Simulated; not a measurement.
Mg3V2O8

Mg3V2O8, 52 atoms, a = 6.04 Å, b = 11.43 Å, c = 8.30 Å, α = 90.00°, β = 90.00°, γ = 90.00°.

Space group Cmce; a structure from a database of computed crystals, not necessarily the ambient phase; computed without spin polarisation.

Level of theory: DFT PBEsol, scalar-relativistic, plane waves, PAW.

> What will maps of the valence pseudo-density and electron localisation function show?

V–O (1.71 Å): the density is about 1.4 e/Å³ at the midpoint; the ELF peaks at about 0.80 in the valence shell of O, 0.5 Å from its nucleus, and is about 0.30 at the midpoint: no shared electron pair shows on this line.
Mg–O (2.04 Å): ρ is about 0.37 e/Å³ halfway; the ELF peaks at about 0.85 in the valence shell of O, 0.7 Å from its nucleus, and is about 0.35 at the midpoint; a largely ionic contact.
V–O (1.79 Å): the density is about 1.1 e/Å³ at the midpoint; the ELF peaks at about 0.80 in the valence shell of O, 0.6 Å from its nucleus, and is about 0.25 at the midpoint: no shared electron pair shows on this line.

> Does the calculation give a band gap?

It is gapped, with a Kohn–Sham gap of 3.4 eV on the k-point mesh, an upper bound to the gap of this method.

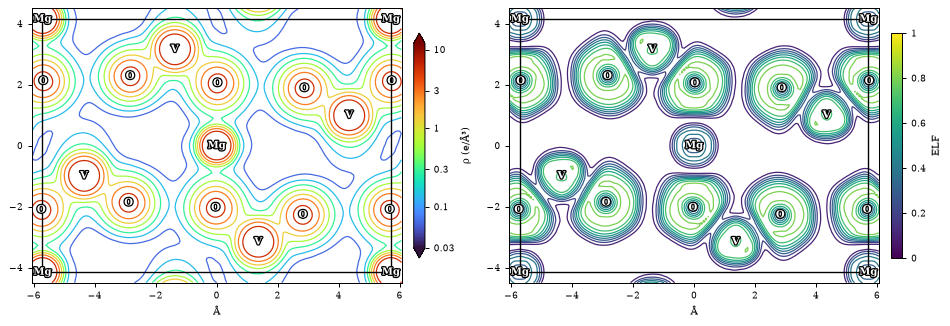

Computed valence pseudo-density and electron localisation function on the (100) plane of the conventional cell, in this order. 

The density is the valence pseudo-density of a PAW calculation; it isn't the true density close to the nuclei.

The PBEsol single point behind this (26 atoms in its input) needed 1.8 min on 8 threads of Intel Xeon at 2.5 GHz (Skylake/Cascade Lake), with a peak memory of 4 GiB. Command: `dft run input.yaml --threads 8 --pin off --max-ram 22528MiB --backend cpu --events-out ev --progress --plain --runs-dir out`. The host was shared, and the program was a development build.
